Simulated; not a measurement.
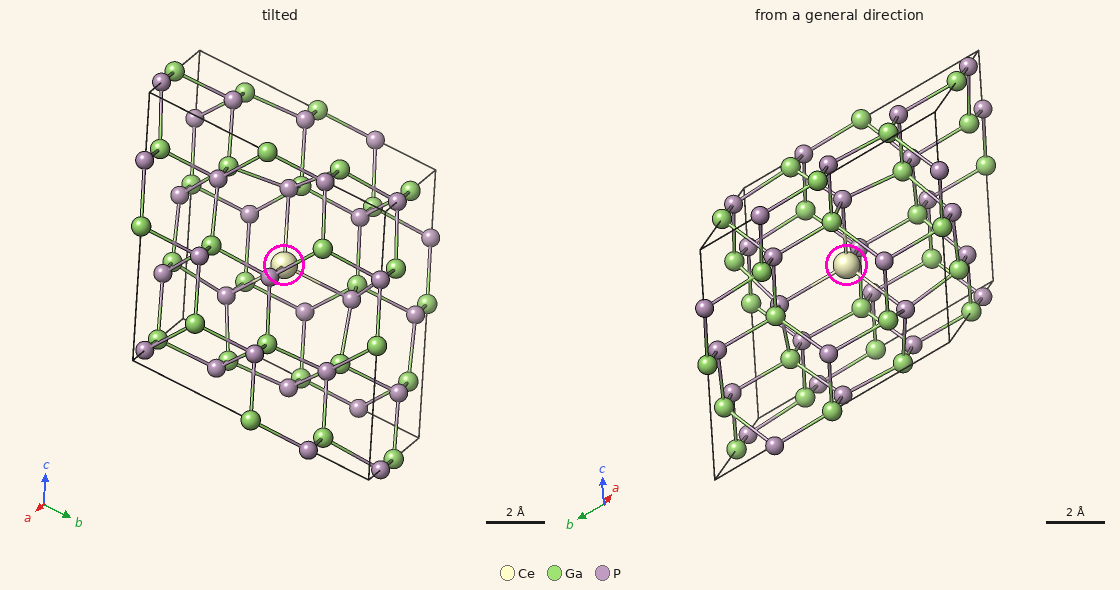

The image is a ball-and-stick drawing of a crystal, viewed slightly off an axis and from a general direction. The edges of the supercell are marked. The host is GaP, in a cell of 32 sites, and the cell is neutral. A ring marks the defect's site.

**What imperfection does the supercell contain?**

Cerium on a gallium site (a substitutional impurity). It is bonded to four P in a tetrahedral arrangement at about 2.7 Å.

The atoms were relaxed in the host's cell with DFT PBE+U, scalar-relativistic, plane waves, PAW.

Run time: the PBE+U relaxation behind this (32 atoms in its input) took 77 s of wall time on 8 threads of Arm Neoverse V1, with a peak memory of 2.5 GiB. The machine was shared, so the time is rough. The program was a development build.
